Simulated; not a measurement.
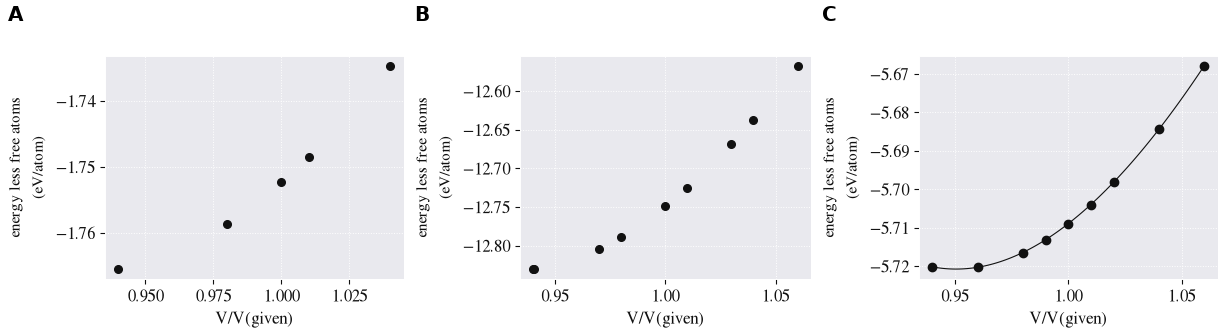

Each panel shows the energy less free atoms against V/V(given) for one of these solids: Mg, P6_3/mmc (No. 194), 23.2 Å³/atom; MgB₂, P6/mmm (No. 191), 9.7 Å³/atom; Re, Fm-3m (No. 225), 15.4 Å³/atom.

How it was computed, with an electronic-structure code: periodic Kohn-Sham DFT of a crystal at fixed atoms, scaled to the stated factor times the given cell; pressure positive in compression, energy less spherical unpolarised free atoms. Level: LDA.

Question: Which panel belongs to which solid?

Answer: A is Mg (energy less free atoms from −1.7655 eV/atom to −1.7347 eV/atom); B is Re (energy less free atoms from −12.8305 eV/atom to −12.5674 eV/atom); C is MgB₂ (energy less free atoms from −5.7203 eV/atom to −5.6679 eV/atom, V0 9.2 Å³/atom, B0 164 GPa).

For Mg, limits of the calculation: the volumes run don't bracket the minimum of the energy, so any equilibrium value is extrapolated; the atomic fractions, and in a volume scan the shape, are frozen while scaling, which makes layered, chain and framework solids too stiff.

For MgB₂, limits of the calculation: the atomic fractions, and in a volume scan the shape, are frozen while scaling, which makes layered, chain and framework solids too stiff.

For Re, limits of the calculation: cell far from its zero-pressure volume; no spin-orbit coupling on heavy atoms; the volumes run don't bracket the minimum of the energy, so any equilibrium value is extrapolated.

Cost: 23 timed runs behind this needed 3.1 to 14 s of wall time each (median 6.8 s), on one thread of Intel Xeon 6975P-C (Granite Rapids) or Intel Xeon Platinum 8488C (Sapphire Rapids). Launch command of the longest: `dft run input.yaml --threads 1 --pin off --max-ram 6144MiB --backend cpu --events-out ev --progress --plain --runs-dir out`. The hosts were shared, and the program was a development build.
